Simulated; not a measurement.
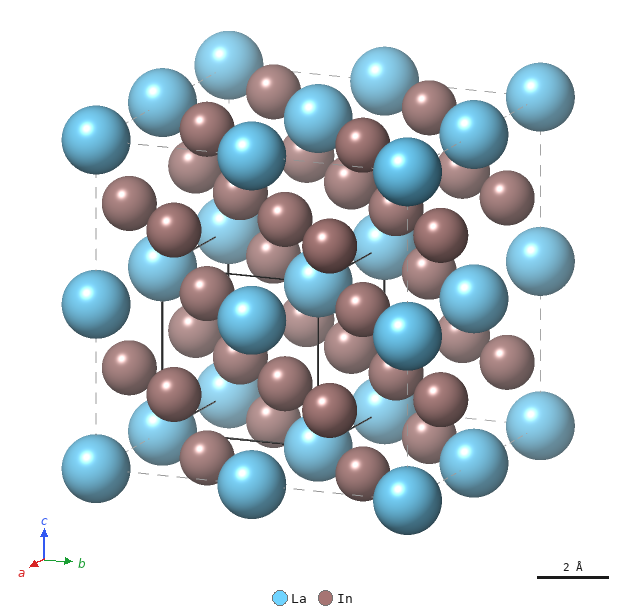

Crystal structure, spheres-only style, seen slightly off an axis. The picture spans 2×2×2 cells, one conventional unit cell being drawn with solid lines. Cell: a = 4.774 Å, b = 4.774 Å, c = 4.774 Å, α = 90.00°, β = 90.00°, γ = 90.00°.

- This is LaIn$_{3}$.
- It belongs to space group Pm-3m (No. 221) and has a primitive cubic lattice.
- The prototype is Cu₃Au (L1₂) type.
- The cell has 4 atoms, namely 1 La, 3 In.
- La is coordinated by twelve In in a cuboctahedral arrangement at about 3.4 Å. Each In atom has eight In and four La in a cuboctahedral arrangement (about 3.4 Å to In, 3.4 Å to La) around it.

The structure comes from a structure listed in the Materials Project. Earlier steps of the study may have refined or changed the cell and positions. It was run through an electronic-structure code as a DFT input.

At this level of theory the cell isn't at rest (stretched, at -4 GPa), so its distances can differ from those at equilibrium, the more so the softer the solid.

Time and hardware: the run behind this (4 atoms in its input) took 37 s (wall time) on one thread (processor not recorded). The program was a development build.
